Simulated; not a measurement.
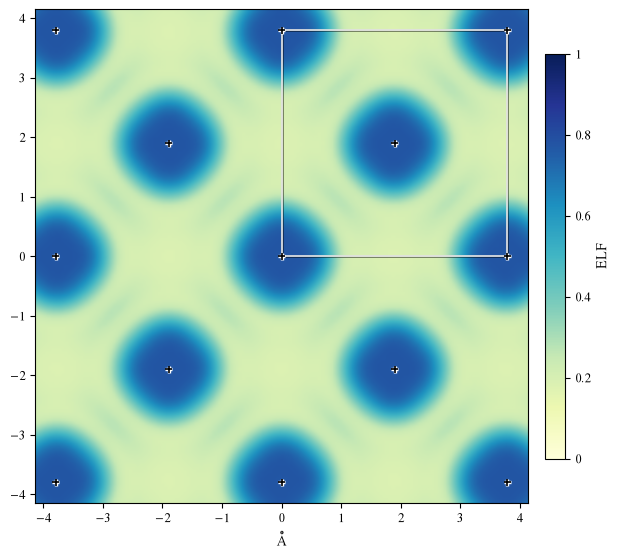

The electron localisation function on a plane through atoms (crosses mark nuclei in the plane).

All numbers below come from Kohn-Sham DFT of a periodic cell, PBE, built-in PAW.

Candidates:
A. CaO, a = 4.81 Å, b = 4.81 Å, c = 4.81 Å, α = 90.00°, β = 90.00°, γ = 90.00°. Space group Fm-3m; a cell that goes back to a database of computed crystals (as listed there, or changed since), not necessarily the ambient phase.
B. Rh, a = 3.80 Å, b = 3.80 Å, c = 3.80 Å, α = 90.00°, β = 90.00°, γ = 90.00°. Space group Fm-3m; computed pressure about 7 GPa in this cell.
C. Ti, a = 3.25 Å, b = 3.25 Å, c = 3.25 Å, α = 90.00°, β = 90.00°, γ = 90.00°. Space group Im-3m.

### Which candidate gave the map?

Candidate B: Rh on the (001) plane of the conventional cell, which holds Rh. Rh–Rh (2.68 Å): the ELF is about 0.25 at the midpoint; no shared electron pair shows on this line.

Wall-clock times: PBE single point (2 runs), 0.75 to 0.8 s each; PBE cell relaxation, 1.9 s. They ran on 2 threads of Arm Neoverse V1. This isn't a like-for-like benchmark. The hosts were shared, so the times are rough. The program was a development build.
